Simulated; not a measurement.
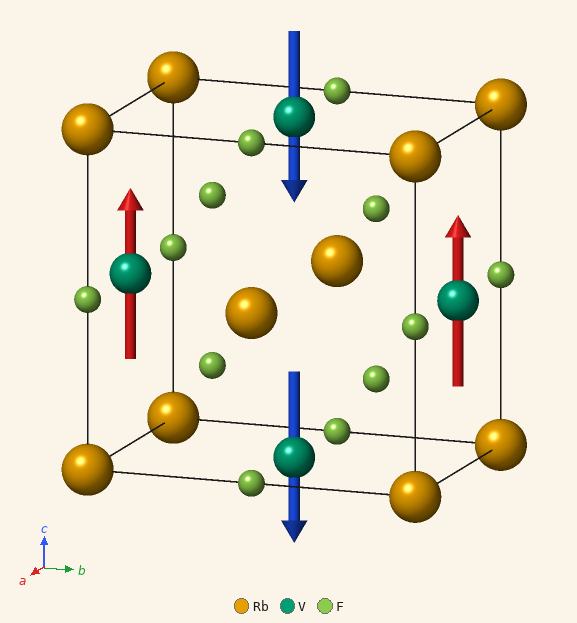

We look at a spheres-only model of the crystal slightly off an axis. Lines trace the edges of the cell (the run's own, in a reduced setting). Arrows are the site magnetic moments above 0.25 μB (those induced on non-metal atoms are left out); longer means larger, and red and blue are up and down (without spin-orbit coupling the axis itself is arbitrary).

This is the lowest state found for RbVF3. Setup: DFT, PAW plane waves, r2SCAN; plane waves up to 500 eV, k-points about 0.26 Å⁻¹ apart, cold smearing of 0.069 eV, collinear spins.

**Which kind of magnetic order is this?**

Antiferromagnetic (within this cell). Site moments: 1 V +2.3 μB and 1 V −2.3 μB. The net spin moment of the whole cell is 0.0 μB.

The structure is a structure as deposited in the Crystallography Open Database, scaled to 102.6 % of the listed volume; no relaxation was done. An electronic-structure calculation with the program was run on it.

The run behind this (10 atoms in its input) needed 98 s of wall time on 2 threads (processor not recorded). The program was a development build.
